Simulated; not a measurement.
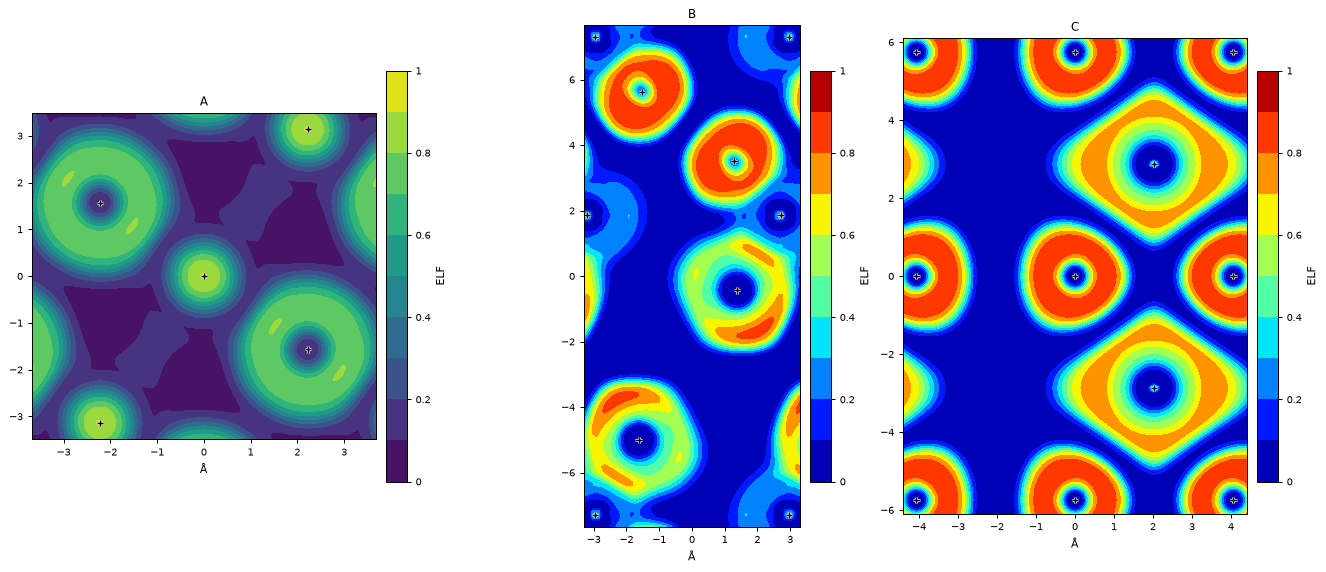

The electron localisation function of 3 systems, each on a plane through atoms (crosses mark nuclei in the plane).

These are results of DFT, PAW plane waves, PBE, not measurements.

System 1: MnSe, the (101̄) plane of the calculation cell. Space group Fm-3m; built by placing these elements on a known structure type; site moments Mn: +4.2 μB and −4.2 μB in one cell of 4 atoms (antiferromagnetic in this solution, which needn't be the ground state, with some nearest magnetic neighbours parallel and some opposed); the program warned that a starting moment wasn't kept; spin-polarised.

System 2: GaTeCl, the (001) plane of the conventional cell. Space group Pnnm.

```cif
data_structure
_symmetry_space_group_name_H-M 'P 1'
_symmetry_Int_Tables_number 1
_cell_length_a 5.9080
_cell_length_b 14.6043
_cell_length_c 4.1210
_cell_angle_alpha 90.000
_cell_angle_beta 90.000
_cell_angle_gamma 90.000
_cell_volume 355.57
loop_
_atom_site_label
_atom_site_type_symbol
_atom_site_fract_x
_atom_site_fract_y
_atom_site_fract_z
_atom_site_occupancy
Ga1 Ga 0.02080 0.31350 0.00000 1
Ga2 Ga 0.97920 0.68650 0.00000 1
Ga3 Ga 0.52080 0.18650 0.50000 1
Ga4 Ga 0.47920 0.81350 0.50000 1
Cl1 Cl 0.26360 0.42800 0.00000 1
Cl2 Cl 0.73640 0.57200 0.00000 1
Cl3 Cl 0.76360 0.07200 0.50000 1
Cl4 Cl 0.23640 0.92800 0.50000 1
Te1 Te 0.24500 0.15630 0.00000 1
Te2 Te 0.75500 0.84370 0.00000 1
Te3 Te 0.74500 0.34370 0.50000 1
Te4 Te 0.25500 0.65630 0.50000 1
```

System 3: Rb$_{2}$Te, the (101) plane of the conventional cell. Space group Fm-3m; built by placing these elements on a known structure type; computed pressure about 3 GPa in this cell.

```cif
data_structure
_symmetry_space_group_name_H-M 'P 1'
_symmetry_Int_Tables_number 1
_cell_length_a 8.1264
_cell_length_b 8.1264
_cell_length_c 8.1264
_cell_angle_alpha 90.000
_cell_angle_beta 90.000
_cell_angle_gamma 90.000
_cell_volume 536.66
loop_
_atom_site_label
_atom_site_type_symbol
_atom_site_fract_x
_atom_site_fract_y
_atom_site_fract_z
_atom_site_occupancy
Rb1 Rb 0.25000 0.25000 0.25000 1
Rb2 Rb 0.75000 0.75000 0.25000 1
Rb3 Rb 0.75000 0.25000 0.75000 1
Rb4 Rb 0.25000 0.75000 0.75000 1
Rb5 Rb 0.75000 0.25000 0.25000 1
Rb6 Rb 0.25000 0.75000 0.25000 1
Rb7 Rb 0.25000 0.25000 0.75000 1
Rb8 Rb 0.75000 0.75000 0.75000 1
Te1 Te 0.00000 0.00000 0.00000 1
Te2 Te 0.50000 0.50000 0.00000 1
Te3 Te 0.50000 0.00000 0.50000 1
Te4 Te 0.00000 0.50000 0.50000 1
```

Which map belongs to which system?

Answer. Panel A is system 1, MnSe: the plane holds Mn and Se. Mn–Se (2.72 Å): the ELF is about 0.45 at the midpoint. Panel B is system 2, GaTeCl: the plane holds Ga, Cl and Te. Ga–Cl (2.20 Å): the ELF peaks at about 0.80 in the valence shell of Cl, 0.8 Å from its nucleus, and is about 0.60 at the midpoint. Panel C is system 3, Rb$_{2}$Te: the plane holds Rb and Te. Rb–Te (3.52 Å): the ELF peaks at about 0.75 in the valence shell of Te, 1.4 Å from its nucleus, and drops to about 0.10 between the two atoms; no localised pair shows between them.

Timing: 3 timed runs behind this (inputs of 3 to 12 atoms) took 20 s to 3.2 min of wall time each, on one thread (processor not recorded). The program was a development build.
